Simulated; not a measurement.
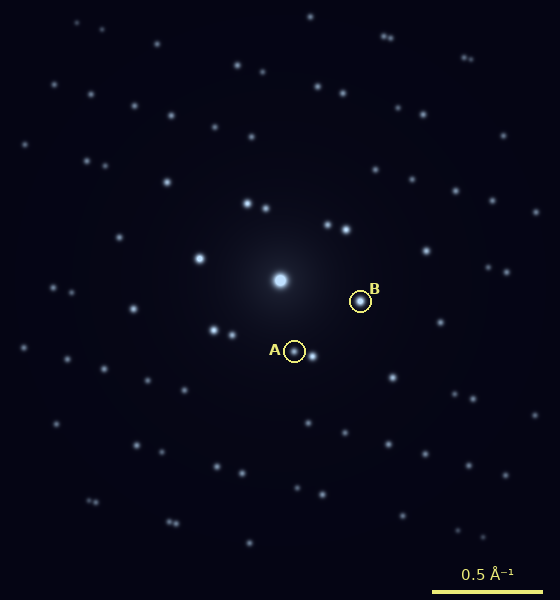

Kinematic zone-axis pattern, calculated for 200 keV electrons with B = 0.3 Å². Two individuals of a reflection twin are superposed (a geometric construction: whether this twin forms is not tested). Crystal: Tl, space group P6_3/mmc (No. 194), a = 3.463 Å, c = 5.507 Å (hexagonal axes), zone axis [101]. Structure: the end point of a relaxation with DFT PBEsol, scalar-relativistic, plane waves, PAW.

| atom | site | symmetry | x | y | z |
| --- | --- | --- | --- | --- | --- |
| Tl | 2c | -6m2 | 0.3333 | 0.6667 | 0.2500 |

In the first individual spot A is 0 -1 0 and spot B is 1 -1 -1.

Q: On which plane is the crystal twinned?

A: (1-1-1). The spot positions of the combined pattern are mirror-symmetric about the row through 1 -1 -1 (d = 2.634 Å), which both individuals share, while a single individual has only symmetry 2mm without that mirror line. Friedel's law adds a mirror line at right angles, along which no low-index reflection lies.

Q: Which other reflections coincide?

A: Within the frame only the reflections of the common row coincide.

The PBEsol cell relaxation behind this (2 atoms in its input) took 36 s of wall time on one thread (processor not recorded). The program was a development build.
